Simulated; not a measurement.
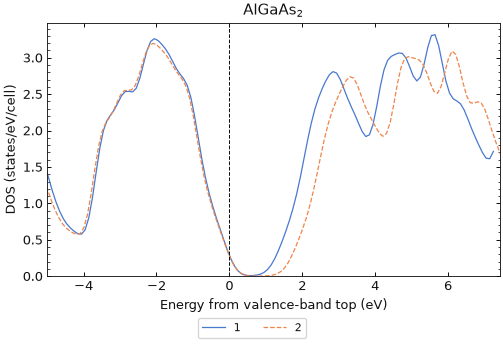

Total densities of states of AlGaAs₂, space group R3m (No. 160), 4 atoms in the primitive cell (a = 4.011 Å, c = 19.638 Å (hexagonal axes)), by two methods on the same cell. The DOS curves are built from the levels of the k mesh with Gaussians 0.55 eV wide, which also blur the band edges; ripples of that width can come from the mesh. Each is counted from its own valence-band top.

Question: Which curve is which? The methods: PBEsol, r2SCAN.

Answer: 1 is PBEsol; 2 is r2SCAN. PBEsol gives a gap of 0.81 eV and r2SCAN gives a gap of 1.34 eV.

Settings. PBEsol: built-in PAW, no spin polarisation, no spin-orbit coupling, 8×8×8 k mesh, 420 eV cutoff, Fermi-Dirac smearing of 0.05 eV. r2SCAN: built-in PAW, no spin polarisation, no spin-orbit coupling, 8×8×8 k mesh, 500 eV cutoff, Fermi-Dirac smearing of 0.05 eV.

Gaps are the smallest over all k points computed. Spin-orbit coupling is left out, which matters for As. The PAW data sets were made with another functional. LDA, GGA and most meta-GGA functionals understate gaps. The cell comes from a database of computed structures, and whether it is the stable form of this composition wasn't checked.

Wall time of the runs with 4 atoms in the input: PBEsol band structure, 22 s on 2 threads of Arm Neoverse V2; r2SCAN band structure, 23 s on 2 threads of Intel Xeon 6975P-C (Granite Rapids). Each time covers all that its run computed. The hosts were shared, so the times are rough. The program was a development build.
